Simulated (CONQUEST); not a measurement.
Geometry relaxation of C (part 1 of 3)

The run: geometry relaxation of C (4 atoms in the cell). Method and program: Kohn-Sham DFT of a periodic cell, PBE with D2, PseudoDojo NC PBE, no spin polarisation (CONQUEST 1.3).

The structure derives from an entry of the Crystallography Open Database.

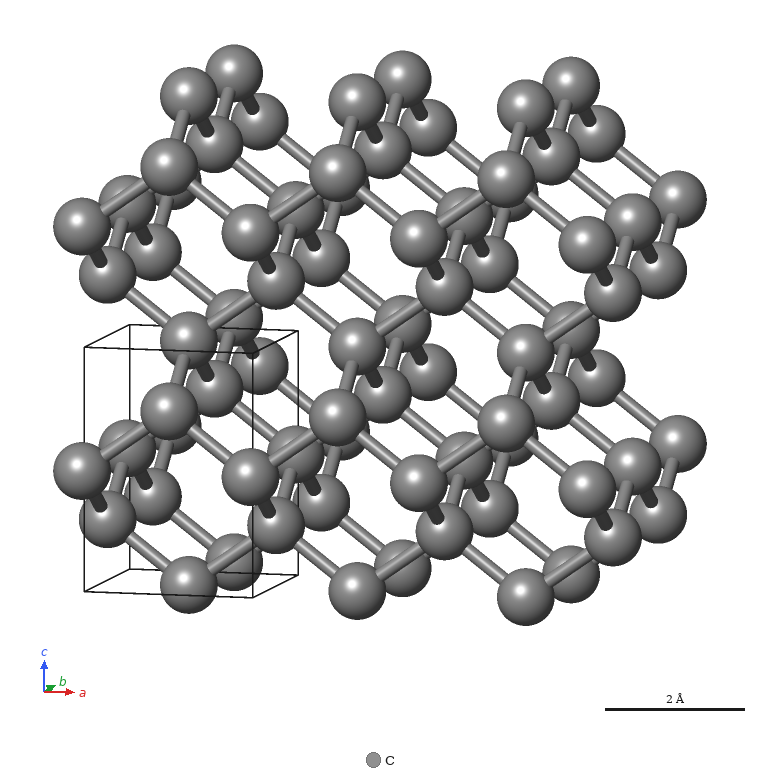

Fig. 1: The structure as given in the input (ball-and-stick view of the cell of the calculation, repeated 3 × 2 × 2, seen slightly off an axis). Near neighbours in the crystal (not all of them lie inside the picture): C has 4 C at 1.52 to 1.59 Å.

**Input file**
```
IO.Title C
IO.Coordinates coords.dat
IO.FractionalAtomicCoords T
IO.Iprint 2
IO.Iprint_init 1
General.NumberOfSpecies 1
General.PseudopotentialType hamann
General.DFT_D2 T
AtomMove.TypeOfRun sqnm
AtomMove.FullStress T
Grid.GridCutoff 120
DM.SolutionMethod diagon
Diag.MPMesh T
Diag.GammaCentred T
Diag.MPMeshX 7
Diag.MPMeshY 7
Diag.MPMeshZ 5
Diag.kT 0.00183747
minE.SCTolerance 1e-6
Diag.SmearingType 1
Diag.MPOrder 1
SC.MaxIters 100
IO.AtomChargeOutput T
SC.LateStageReset 2
SC.LinearMixingFactor 0.3
AtomMove.NumSteps 30
AtomMove.WriteExtXYZ T
AtomMove.OutputFreq 1
AtomMove.WriteXSF F
AtomMove.MaxForceTol 5e-4
IO.DumpChargeDensity T
IO.DumpTotPot T
%block ChemicalSpeciesLabel
1 12.010 C
%endblock
```

Run on 1 thread of AMD EPYC (Zen 3), 176 GiB of memory available, shared host.

Launch command:
```bash
Conquest
```

**Output**
```
Simulation cell dimensions:     4.7660 a0 x     4.7660 a0 x     6.7402 a0

      Atomic coordinates (a0)
         Atom         X         Y         Z  Species
            1    0.0218    2.3704    1.6879        1
            2    2.4048    4.7534    5.0579        1
            3    2.3236    2.3608    6.6993        1
            4    4.7066    4.7438    3.3292        1

         Monkhorst-Pack mesh:   7 x   7 x   5 gamma-centred
        This calculation includes non-local pseudopotentials,
         with a maximum core radius of      6.24713685

    Job title: C
    Job to be run: SQNM atomic relaxation

    Ground state search:
      Support functions represented with PAO basis
      1:1 PAO to SF mapping
      Non-spin-polarised electrons
      Solving for the K matrix using diagonalisation
      Using order  1 Methfessel-Paxton smearing

    Integration grid size:     24 x   24 x   36

    Integration grid spacing:  0.199 a0 x 0.199 a0 x 0.187 a0

    Number of species:  1
    --------------------------------------------------------
    |   #  mass (au)  Charge (e)  SF Rad (a0)  NSF  Label  |
    --------------------------------------------------------
    |   1     12.010       4.000        6.553    8  C      |
    --------------------------------------------------------
          SCF tolerance:                 0.00000100
          SCF iterations:               100

    The functional used will be GGA PBE96

           radial cut-off to be used is taken to be max PAO cut-off radius for this species:    6.247137

           greatest ang. mom. for making density from PAOs:  1
    Minimum blocs/proc is      324. Maximum blocs/proc is      324
    set_atom_dens: In set_atomic_density, electrons :      16.000000000000
 matrix_size & matrix_size_padH =           32          32

    Screened ion int: energy:     -14.950599780721 Ha

    sqnm: starting SQNM atomic relaxation
    sqnm: Tolerance:   0.0005 Ha/a0 Maximum steps:   30
      PulayMixSC: Starting Pulay mixing, A_up =  0.300 A_dn =  0.300
      PulayMixSC: Spin non-polarised calculation.
          Proc:     0 findFermi_fixspin: Warning! Diag.NElecLess >= total number of electrons for spin channel  1 setting it equal to number of electrons, but this is slow and you may want to change it to something smaller.
          Harris-Foulkes Energy            :       -24.086856417152990 Ha
          Free Energy (E-TS)               :       -24.086855979367822 Ha
      PulayMixSC: Pulay iteration     1 residual:              0.95366E-02
          Proc:     0 findFermi_fixspin: Warning! Diag.NElecLess >= total number of electrons for spin channel  1 setting it equal to number of electrons, but this is slow and you may want to change it to something smaller.
          Harris-Foulkes Energy            :       -24.064126467509730 Ha
          Free Energy (E-TS)               :       -24.064126030195386 Ha
      PulayMixSC: Pulay iteration     2 residual:              0.61465E-02
          Proc:     0 findFermi_fixspin: Warning! Diag.NElecLess >= total number of electrons for spin channel  1 setting it equal to number of electrons, but this is slow and you may want to change it to something smaller.
          Harris-Foulkes Energy            :       -24.050899489292508 Ha
          Free Energy (E-TS)               :       -24.050899056270470 Ha
      PulayMixSC: Pulay iteration     3 residual:              0.56643E-03
          Proc:     0 findFermi_fixspin: Warning! Diag.NElecLess >= total number of electrons for spin channel  1 setting it equal to number of electrons, but this is slow and you may want to change it to something smaller.
          Harris-Foulkes Energy            :       -24.050926013313575 Ha
          Free Energy (E-TS)               :       -24.050925581559383 Ha
      PulayMixSC: Pulay iteration     4 residual:              0.15393E-03
          Proc:     0 findFermi_fixspin: Warning! Diag.NElecLess >= total number of electrons for spin channel  1 setting it equal to number of electrons, but this is slow and you may want to change it to something smaller.
          Harris-Foulkes Energy            :       -24.050916507905345 Ha
          Free Energy (E-TS)               :       -24.050916072256570 Ha
      PulayMixSC: Pulay iteration     5 residual:              0.19454E-04
          Proc:     0 findFermi_fixspin: Warning! Diag.NElecLess >= total number of electrons for spin channel  1 setting it equal to number of electrons, but this is slow and you may want to change it to something smaller.
          Harris-Foulkes Energy            :       -24.050916360341727 Ha
          Free Energy (E-TS)               :       -24.050915924590537 Ha
      PulayMixSC: Pulay iteration     6 residual:              0.12363E-05
          Proc:     0 findFermi_fixspin: Warning! Diag.NElecLess >= total number of electrons for spin channel  1 setting it equal to number of electrons, but this is slow and you may want to change it to something smaller.
          Harris-Foulkes Energy            :       -24.050916029458943 Ha
          Free Energy (E-TS)               :       -24.050915596145682 Ha
      PulayMixSC: Pulay iteration     7 residual:              0.51471E-06
      PulayMixSC: Reached SCF tolerance of  0.51471E-06 after      7 iterations
      | Number of electrons      =        15.999997
      | GS Energy with kT -> 0   =       -24.050915740583438 Ha
      | Free Energy as E-TS      =       -24.050915596145682 Ha
      |* Harris-Foulkes energy   =       -24.050916029458943 Ha
      |* DFT total energy        =       -24.050916029161353 Ha

      force: Forces on atoms (Ha/a0)
      force:  Atom   X              Y              Z
      force:     1  -0.0303746307  -0.0041902708  -0.0154012242
      force:     2  -0.0303746307  -0.0041902708  -0.0154012242
      force:     3   0.0304052787   0.0041401886   0.0153937200
      force:     4   0.0304052787   0.0041401886   0.0153937200

      force: Maximum force :        0.03040528(Ha/a0) on atom         3 in x direction
      force: Force Residual:        0.03432174 Ha/a0
      force: Total stress:        -10.45348284     0.09781582     1.13038654 GPa
                             0.09781582   -11.42157288    -0.29640379
                             1.13038654    -0.29640379   -11.43233057
      force: Average pressure:     11.10246210 GPa

      get_E_and_F: Change in energy during last step of electronic optimisation:  0.33088E-06

    GeomOpt - Iter:    0 MaxF:   0.03040528 Ha/a0 E:     -24.05091603 Ha dE:     0.00000000 Ha

      back_lm: Initial energy is       -24.050916 Ha
      PulayMixSC: Starting Pulay mixing, A_up =  0.300 A_dn =  0.300
      PulayMixSC: Spin non-polarised calculation.
          Proc:     0 findFermi_fixspin: Warning! Diag.NElecLess >= total number of electrons for spin channel  1 setting it equal to number of electrons, but this is slow and you may want to change it to something smaller.
          Harris-Foulkes Energy            :       -24.054068109061703 Ha
          Free Energy (E-TS)               :       -24.054067675042027 Ha
      PulayMixSC: Pulay iteration     1 residual:              0.41947E-03
          Proc:     0 findFermi_fixspin: Warning! Diag.NElecLess >= total number of electrons for spin channel  1 setting it equal to number of electrons, but this is slow and you may want to change it to something smaller.
          Harris-Foulkes Energy            :       -24.054008584116069 Ha
          Free Energy (E-TS)               :       -24.054008146492627 Ha
      PulayMixSC: Pulay iteration     2 residual:              0.27571E-03
          Proc:     0 findFermi_fixspin: Warning! Diag.NElecLess >= total number of electrons for spin channel  1 setting it equal to number of electrons, but this is slow and you may want to change it to something smaller.
          Harris-Foulkes Energy            :       -24.053962922819547 Ha
          Free Energy (E-TS)               :       -24.053962487439115 Ha
      PulayMixSC: Pulay iteration     3 residual:              0.28558E-04
          Proc:     0 findFermi_fixspin: Warning! Diag.NElecLess >= total number of electrons for spin channel  1 setting it equal to number of electrons, but this is slow and you may want to change it to something smaller.
          Harris-Foulkes Energy            :       -24.053962674465112 Ha
          Free Energy (E-TS)               :       -24.053962240115805 Ha
      PulayMixSC: Pulay iteration     4 residual:              0.87347E-06
      PulayMixSC: Reached SCF tolerance of  0.87347E-06 after      4 iterations
      | Number of electrons      =        16.000000
      | GS Energy with kT -> 0   =       -24.053962384898906 Ha
      | Free Energy as E-TS      =       -24.053962240115805 Ha
      |* Harris-Foulkes energy   =       -24.053962674465112 Ha
      |* DFT total energy        =       -24.053962674567511 Ha
      get_E_and_F: Change in energy during last step of electronic optimisation:  0.24835E-06

      force: Forces on atoms (Ha/a0)
      force:  Atom   X              Y              Z
      force:     1  -0.0140164625  -0.0008691429  -0.0087855561
      force:     2  -0.0140164625  -0.0008691429  -0.0087855561
      force:     3   0.0140154716   0.0008569708   0.0087854277
      force:     4   0.0140154716   0.0008569708   0.0087854277

      force: Maximum force :        0.01401646(Ha/a0) on atom         2 in x direction
      force: Force Residual:        0.01656433 Ha/a0
      force: Total stress:      -3032.35233066     0.03237385    26.16227526 GPa
                             0.03050320 -3065.11292975    -1.66946470
                            26.10608564    -1.64755821 -3049.15099348
      force: Average pressure:   3048.87208463 GPa

      back_lm: Exit after    1 iterations with energy       -24.053963 Ha

      Simulation cell dimensions:     4.7660 a0 x     4.7660 a0 x     6.7402 a0

      Atomic coordinates (a0)
         Atom         X         Y         Z  Species
            1    4.7575    2.3662    1.6725        1
            2    2.3745    4.7492    5.0425        1
            3    2.3540    2.3649    6.7147        1
            4    4.7370    4.7479    3.3446        1
    sqnm: search direction has magnitude          0.01494039

    GeomOpt - Iter:    1 MaxF:   0.01401646 Ha/a0 E:     -24.05396267 Ha dE:    -0.00304665 Ha

    Force Residual:              0.01656433 Ha/a0
    Maximum force:               0.01401646 Ha/a0
    Force tolerance:             0.00050000 Ha/a0
    Energy change:              -0.00304665 Ha
      single_step: initial energy is       -24.053963 Ha
      PulayMixSC: Starting Pulay mixing, A_up =  0.300 A_dn =  0.300
      PulayMixSC: Spin non-polarised calculation.
          Proc:     0 findFermi_fixspin: Warning! Diag.NElecLess >= total number of electrons for spin channel  1 setting it equal to number of electrons, but this is slow and you may want to change it to something smaller.
          Harris-Foulkes Energy            :       -24.054205751728642 Ha
          Free Energy (E-TS)               :       -24.054204681272225 Ha
      PulayMixSC: Pulay iteration     1 residual:              0.18891E-03
          Proc:     0 findFermi_fixspin: Warning! Diag.NElecLess >= total number of electrons for spin channel  1 setting it equal to number of electrons, but this is slow and you may want to change it to something smaller.
          Harris-Foulkes Energy            :       -24.054193237048271 Ha
          Free Energy (E-TS)               :       -24.054192251236323 Ha
      PulayMixSC: Pulay iteration     2 residual:              0.12411E-03
          Proc:     0 findFermi_fixspin: Warning! Diag.NElecLess >= total number of electrons for spin channel  1 setting it equal to number of electrons, but this is slow and you may want to change it to something smaller.
          Harris-Foulkes Energy            :       -24.054183921113751 Ha
          Free Energy (E-TS)               :       -24.054183018363759 Ha
      PulayMixSC: Pulay iteration     3 residual:              0.12875E-04
          Proc:     0 findFermi_fixspin: Warning! Diag.NElecLess >= total number of electrons for spin channel  1 setting it equal to number of electrons, but this is slow and you may want to change it to something smaller.
          Harris-Foulkes Energy            :       -24.054183947941564 Ha
          Free Energy (E-TS)               :       -24.054183046227184 Ha
      PulayMixSC: Pulay iteration     4 residual:              0.58320E-06
      PulayMixSC: Reached SCF tolerance of  0.58320E-06 after      4 iterations
      | Number of electrons      =        16.000001
      | GS Energy with kT -> 0   =       -24.054183346798641 Ha
      | Free Energy as E-TS      =       -24.054183046227184 Ha
      |* Harris-Foulkes energy   =       -24.054183947941564 Ha
      |* DFT total energy        =       -24.054183947940615 Ha
      get_E_and_F: Change in energy during last step of electronic optimisation: -0.26828E-07

      force: Forces on atoms (Ha/a0)
      force:  Atom   X              Y              Z
      force:     1   0.0033305652   0.0000630343   0.0023513194
      force:     2   0.0033305652   0.0000630342   0.0023513194
      force:     3  -0.0033370670  -0.0000715744  -0.0023609679
      force:     4  -0.0033370670  -0.0000715743  -0.0023609679

      force: Maximum force :        0.00333707(Ha/a0) on atom         3 in x direction
      force: Force Residual:        0.00408293 Ha/a0
      force: Total stress:      -3052.59411194     0.00988838    -6.02499057 GPa
                             0.00904454 -3044.23836409     0.08468043
                            -5.99699888     0.09613033 -3048.79807848
      force: Average pressure:   3048.54351817 GPa

      Simulation cell dimensions:     4.7660 a0 x     4.7660 a0 x     6.7402 a0

      Atomic coordinates (a0)
         Atom         X         Y         Z  Species
            1    4.7449    2.3655    1.6644        1
            2    2.3619    4.7486    5.0345        1
            3    2.3666    2.3656    6.7228        1
            4    4.7496    4.7486    3.3527        1
    sqnm: search direction has magnitude          0.00084598

    GeomOpt - Iter:    2 MaxF:   0.00333707 Ha/a0 E:     -24.05418395 Ha dE:    -0.00022127 Ha

    Force Residual:              0.00408293 Ha/a0
    Maximum force:               0.00333707 Ha/a0
    Force tolerance:             0.00050000 Ha/a0
    Energy change:              -0.00022127 Ha
      single_step: initial energy is       -24.054184 Ha
      PulayMixSC: Starting Pulay mixing, A_up =  0.300 A_dn =  0.300
      PulayMixSC: Spin non-polarised calculation.
          Proc:     0 findFermi_fixspin: Warning! Diag.NElecLess >= total number of electrons for spin channel  1 setting it equal to number of electrons, but this is slow and you may want to change it to something smaller.
          Harris-Foulkes Energy            :       -24.054190349639693 Ha
          Free Energy (E-TS)               :       -24.054189326674660 Ha
      PulayMixSC: Pulay iteration     1 residual:              0.11030E-04
          Proc:     0 findFermi_fixspin: Warning! Diag.NElecLess >= total number of electrons for spin channel  1 setting it equal to number of electrons, but this is slow and you may want to change it to something smaller.
          Harris-Foulkes Energy            :       -24.054190000283839 Ha
          Free Energy (E-TS)               :       -24.054188974139922 Ha
      PulayMixSC: Pulay iteration     2 residual:              0.72507E-05
          Proc:     0 findFermi_fixspin: Warning! Diag.NElecLess >= total number of electrons for spin channel  1 setting it equal to number of electrons, but this is slow and you may want to change it to something smaller.
          Harris-Foulkes Energy            :       -24.054190362921616 Ha
          Free Energy (E-TS)               :       -24.054189324769528 Ha
      PulayMixSC: Pulay iteration     3 residual:              0.76762E-06
      PulayMixSC: Reached SCF tolerance of  0.76762E-06 after      3 iterations
      | Number of electrons      =        15.999999
      | GS Energy with kT -> 0   =       -24.054189670820225 Ha
      | Free Energy as E-TS      =       -24.054189324769528 Ha
      |* Harris-Foulkes energy   =       -24.054190362921616 Ha
      |* DFT total energy        =       -24.054190362851898 Ha
      get_E_and_F: Change in energy during last step of electronic optimisation: -0.36264E-06

      force: Forces on atoms (Ha/a0)
      force:  Atom   X              Y              Z
      force:     1   0.0022720162  -0.0001079387   0.0017783612
      force:     2   0.0022720162  -0.0001079388   0.0017783612
      force:     3  -0.0022783676   0.0000997063  -0.0017880286
      force:     4  -0.0022783676   0.0000997063  -0.0017880286

      force: Maximum force :        0.00227837(Ha/a0) on atom         3 in x direction
      force: Force Residual:        0.00289260 Ha/a0
      force: Total stress:      -3051.54578906    -0.00224699    -4.13883803 GPa
                            -0.00316482 -3045.28004636    -0.19495467
                            -4.11399321    -0.18231000 -3048.77700873
      force: Average pressure:   3048.53428138 GPa

      Simulation cell dimensions:     4.7660 a0 x     4.7660 a0 x     6.7402 a0

      Atomic coordinates (a0)
         Atom         X         Y         Z  Species
            1    4.7456    2.3657    1.6648        1
            2    2.3626    4.7487    5.0349        1
            3    2.3659    2.3655    6.7224        1
            4    4.7489    4.7485    3.3523        1
    sqnm: search direction has magnitude          0.00040442

    GeomOpt - Iter:    3 MaxF:   0.00227837 Ha/a0 E:     -24.05419036 Ha dE:    -0.00000641 Ha
```
